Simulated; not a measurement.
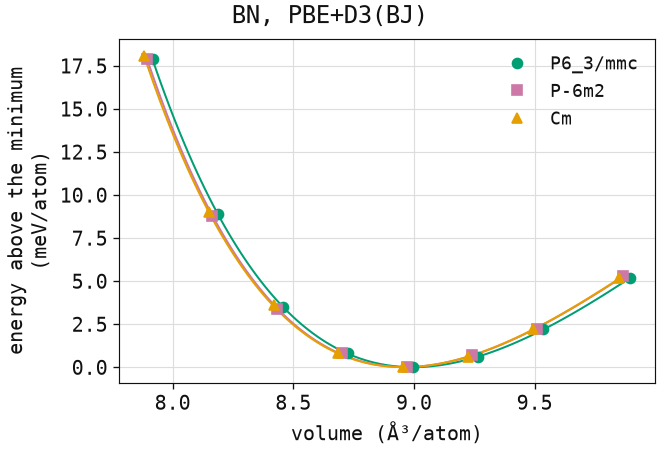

The picture above shows the energy above the minimum against volume, with one curve for each structure, for BN. Each energy curve has its own zero, so the curves don't rank the structures.

How it was computed, with an electronic-structure code: third-order Birch-Murnaghan fit to density functional energies at scaled volumes of the given relaxed cell, shape and atoms relaxed at each volume (as far as symmetry leaves them free); energies count from the fitted minimum; plane waves with PAW datasets, Γ-centred k mesh. Level: PBE with D3(BJ), no spin polarisation.

wave cutoff 420 eV; occupations Gaussian; smearing width 0.02 eV.

Settings that differ: P6_3/mmc: k mesh 12×12×4; P-6m2: k mesh 12×12×4; Cm: k mesh 12×12×12.

Tabulate the plotted points.

P6_3/mmc:
```json
{"volume (Å³/atom)": "7.917", "energy above the minimum (meV/atom)": "17.9"}
{"volume (Å³/atom)": "8.186", "energy above the minimum (meV/atom)": "8.9"}
{"volume (Å³/atom)": "8.456", "energy above the minimum (meV/atom)": "3.5"}
{"volume (Å³/atom)": "8.726", "energy above the minimum (meV/atom)": "0.8"}
{"volume (Å³/atom)": "8.996", "energy above the minimum (meV/atom)": "0.0"}
{"volume (Å³/atom)": "9.266", "energy above the minimum (meV/atom)": "0.6"}
{"volume (Å³/atom)": "9.536", "energy above the minimum (meV/atom)": "2.2"}
{"volume (Å³/atom)": "9.896", "energy above the minimum (meV/atom)": "5.2"}
```

P-6m2:
```json
{"volume (Å³/atom)": "7.895", "energy above the minimum (meV/atom)": "17.9"}
{"volume (Å³/atom)": "8.164", "energy above the minimum (meV/atom)": "8.8"}
{"volume (Å³/atom)": "8.433", "energy above the minimum (meV/atom)": "3.4"}
{"volume (Å³/atom)": "8.702", "energy above the minimum (meV/atom)": "0.8"}
{"volume (Å³/atom)": "8.971", "energy above the minimum (meV/atom)": "0.0"}
{"volume (Å³/atom)": "9.240", "energy above the minimum (meV/atom)": "0.7"}
{"volume (Å³/atom)": "9.509", "energy above the minimum (meV/atom)": "2.2"}
{"volume (Å³/atom)": "9.868", "energy above the minimum (meV/atom)": "5.3"}
```

Cm:
```json
{"volume (Å³/atom)": "7.880", "energy above the minimum (meV/atom)": "18.1"}
{"volume (Å³/atom)": "8.149", "energy above the minimum (meV/atom)": "9.0"}
{"volume (Å³/atom)": "8.418", "energy above the minimum (meV/atom)": "3.6"}
{"volume (Å³/atom)": "8.686", "energy above the minimum (meV/atom)": "0.8"}
{"volume (Å³/atom)": "8.955", "energy above the minimum (meV/atom)": "0.0"}
{"volume (Å³/atom)": "9.224", "energy above the minimum (meV/atom)": "0.6"}
{"volume (Å³/atom)": "9.492", "energy above the minimum (meV/atom)": "2.2"}
{"volume (Å³/atom)": "9.850", "energy above the minimum (meV/atom)": "5.2"}
```

Limits of the calculation: pressure derivative unusual; structure snapped to symmetry (Cm).

Wall times, where recorded: PBE+D3(BJ) cell relaxation (2 runs, 4 atoms), 16 to 18 s each; PBE+D3(BJ) fixed-volume relaxation (21 runs, 2 to 4 atoms), 15 to 64 s each. They ran on one thread of Arm Neoverse N1 or Arm Neoverse V1. Launch command: `dft run input.yaml --threads 1 --pin off --max-ram 2560MiB --backend cpu --events-out ev --progress --plain --runs-dir out`. Each time covers all that its run computed. The hosts were shared with other jobs. The program was a development build.
